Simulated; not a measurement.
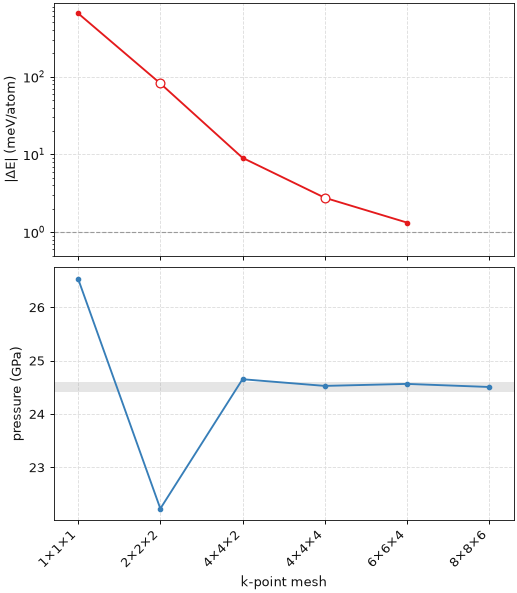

Convergence test: the k-point mesh is varied and all else is held.
The run: AlNi2 (P1, 6 atoms in the cell), by DFT PBE, scalar-relativistic, plane waves, PAW; cutoff 420 eV, Gaussian smearing of 0.1 eV, no spin polarisation.
ΔE is the free energy less its value at the densest setting, 8×8×6.
Dashed lines or grey bands mark the tolerance: 1 meV/atom and 0.1 GPa.
On logarithmic panels, open markers lie below the reference value and filled ones above.
The atoms sit off their equilibrium sites.

From which setting is the free energy converged to 1 meV/atom?

The free energy at the last setting but one, 6×6×4, is still more than 1 meV/atom from the densest setting's value, so the scan doesn't show it converged. It is off by 650 meV/atom at 1×1×1, 9.1 meV/atom at 4×4×2 and 1.3 meV/atom at 6×6×4. The system is metallic at this level, and the Fermi surface makes the k-point sum converge slowly and unevenly.

And the pressure, to 0.1 GPa?

The pressure is within 0.1 GPa of the densest setting's value from 4×4×4 on. It is 26.5 GPa at 1×1×1, 22.2 GPa at 2×2×2, 24.7 GPa at 4×4×2 and 24.5 GPa at 8×8×6.

Timing: 6 timed runs behind this (PBE single point; inputs of 6 atoms) took 1.1 to 45 s of wall time each (median 8.5 s), on one thread of Intel Xeon at 2.7 GHz. Launch command: `dft run input.yaml --threads 1 --pin off --max-ram 2560MiB --backend cpu --events-out ev --progress --plain --runs-dir out`. The hosts were shared, so the times are rough. The program was a development build.
